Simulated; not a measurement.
# Fermi surface of CuS (F-43m)

The calculation's input:

```yaml
crystal:
  lattice:
    - [0.0, 2.58003011, 2.58003011]
    - [2.58003011, 0.0, 2.58003011]
    - [2.58003011, 2.58003011, 0.0]
  atoms:
    - { symbol: Cu, position: [0.75, 0.75, 0.75] }
    - { symbol: S, position: [0.0, 0.0, 0.0] }
basis:
  ecutwfc: 500
kpoints:
  mp_grid: { grid: [14, 14, 14] }
hamiltonian:
  xc: r2scan
scf:
  occupations: { method: gaussian, width: 0.05 }
output:
  forces: true
  eigenvalues: true
  eigenstates:
    nscf_kmesh: { grid: [34, 34, 34] }
    top_band: c6
    de_dk: true
    localisation: true
  stress: true
checkpoint:
  write: ck
  compress: false
  write_wavefunctions: false
  write_every: 100000
```

Launched as:

```sh
dft run input.yaml --threads 1 --pin off --max-ram 3072MiB --backend cpu --events-out ev --progress --plain --runs-dir out
```

All numbers here come from DFT r2SCAN, scalar-relativistic, plane waves, PAW; levels and slopes on a dense k mesh at the converged density. No spin polarisation. The levels come from a k mesh of 34×34×34 points. The geometry was not relaxed. The cell comes from a database of computed structures, not from a measurement.

Part 1: The sheets

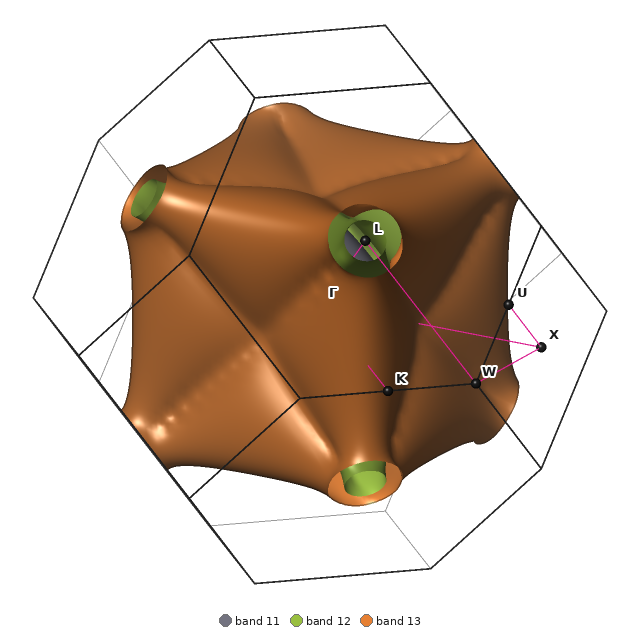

Computed Fermi surface of this crystal. Each colour is one band. The brighter face of a sheet looks towards empty states.

Q: Summarise the topology of this Fermi surface.

A: Three bands cross the Fermi level; this is a three-dimensional metal.

Band 11: one hole pocket centred at Γ (3.0 % of the zone).
Band 12: an open hole network that joins neighbouring zones in all directions (14 % of the zone).
Band 13: a sheet that is open in all directions, neither an electron nor a hole pocket (the band is filled at X and empty at Γ and L).

Q: What does the calculation give for N(E_F) and the Drude plasma frequency?

A: The density of states at the Fermi level is 1.6 states/eV per primitive cell. The intraband plasma frequency is 5.8 eV in all directions.

Part 2: Weight on the atoms

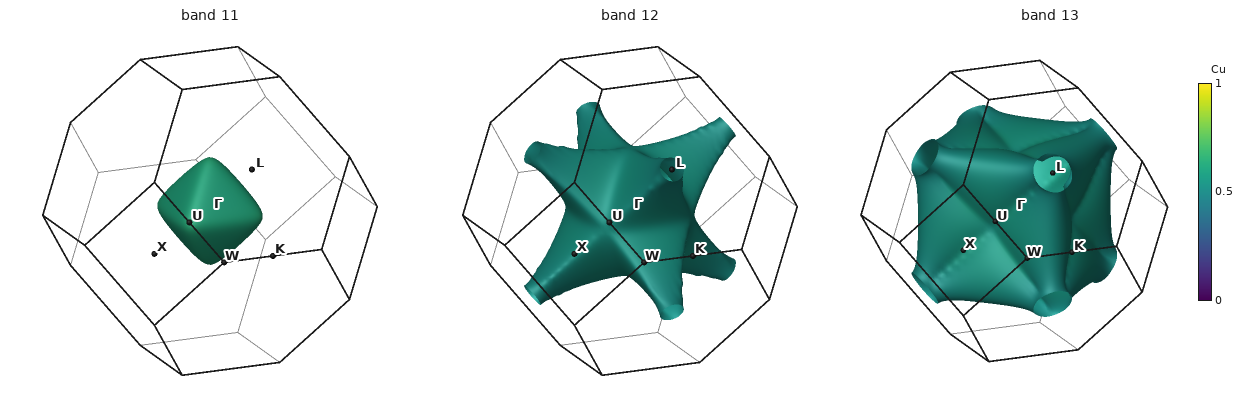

Fermi surface of this crystal, coloured by the weight of the states on Cu (Voronoi cells).

Q: How much Cu character do the sheets have, and what else?

A: Band 11: Cu (62 %) and S (38 %). Band 12: Cu (54 %) and S (46 %). Band 13: Cu (54 %) and S (46 %).

Part 3: Cuts and bands

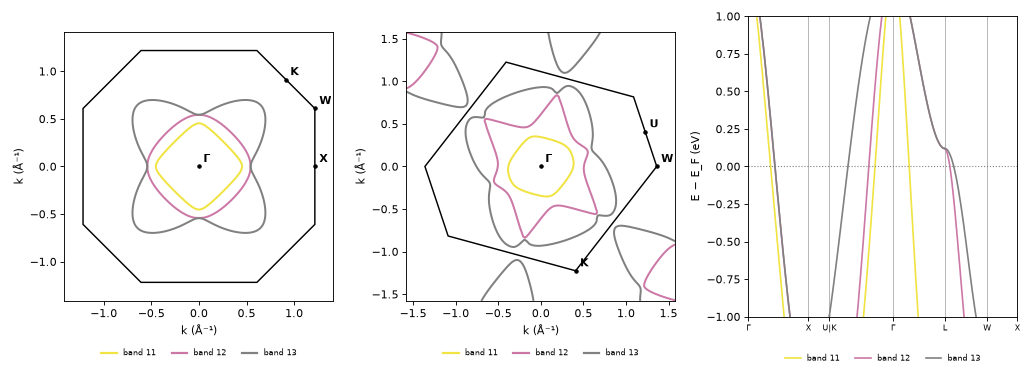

This crystal: cuts through the Fermi surface in the plane through Γ, X and W and the plane through Γ, W and U, and the bands that cross the Fermi level.

Q: Give each band's level at the labelled points, in eV from the Fermi level.

A:
```json
{"band": "band 11", "Γ": "above", "X": "below", "L": "below"}
{"band": "band 12", "Γ": "above", "X": "below", "L": "+0.12"}
{"band": "band 13", "Γ": "above", "X": "below", "L": "+0.12"}
```

Negative values are filled states; "above" and "below" lie outside the plotted window.

Part 4: Quantum oscillations

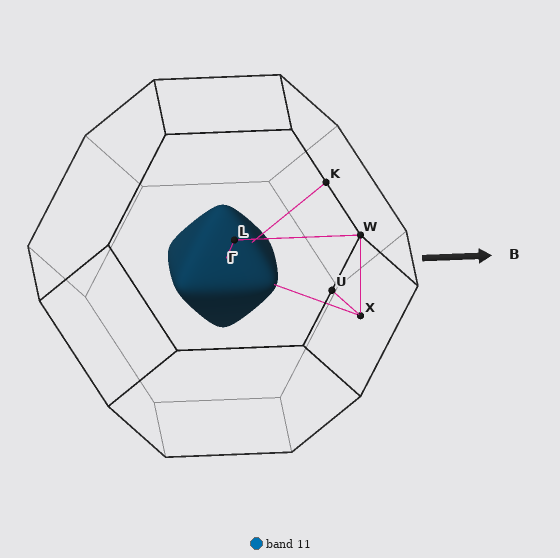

A band of this crystal with a closed pocket at the Fermi level (other bands may have more); the arrow B points along ⟨110⟩. One band is drawn. The brighter face of a sheet looks towards empty states. Conventional cell: a = 5.16 Å, b = 5.16 Å, c = 5.16 Å, α = 90.00°, β = 90.00°, γ = 90.00°.

Q: Estimate the largest cross-section normal to ⟨110⟩, and the quantum-oscillation frequency for a field along ⟨110⟩, of the pocket of band 11 at Γ.

A: The hole pocket of band 11 at Γ: about 0.42 Å⁻², so F = ħA/2πe ≈ 4.4 kT; it holds 0.059 holes per cell.

Necks and pockets thinner than about two mesh steps aren't resolved, so separate pockets may in truth be joined.

The run (self-consistency and the dense mesh) took 89 s on 1 thread of Arm Neoverse V2, with other jobs on the host, peak memory 0.7 GiB.
